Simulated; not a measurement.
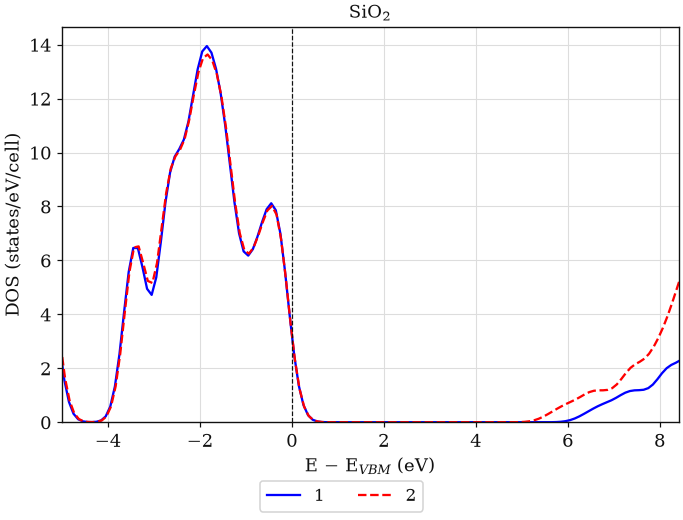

Total densities of states of SiO2, space group Imma, 12 atoms in the primitive cell (a = 7.03 Å, b = 7.03 Å, c = 7.03 Å, α = 136.18°, β = 94.40°, γ = 101.64°), by two methods on the same cell. The DOS curves are built from the levels of the k mesh with Gaussians 0.55 eV wide, which also blur the band edges; ripples of that width can come from the mesh. Each is counted from its own valence-band top.

Which curve is which? The methods: r2SCAN, LDA.

Answer. 1 is r2SCAN; 2 is LDA. r2SCAN gives a gap of 6.19 eV and LDA gives a gap of 5.42 eV.

Settings. r2SCAN: built-in PAW, no spin polarisation, no spin-orbit coupling, 6×6×6 k mesh, 500 eV cutoff, Fermi-Dirac smearing of 0.05 eV. LDA: built-in PAW, no spin polarisation, no spin-orbit coupling, 6×6×6 k mesh, 420 eV cutoff, Fermi-Dirac smearing of 0.05 eV.

Gaps are the smallest over all k points computed. The PAW data sets were made with another functional. LDA, GGA and most meta-GGA functionals understate gaps. The usual form of SiO2 is α-quartz.

Wall-clock times with 12 atoms in the input: LDA band structure, 35 s; r2SCAN band structure, 44 s. They ran on 4 threads of Arm Neoverse V1. This isn't a like-for-like benchmark. The hosts were shared with other jobs. The program was a development build.
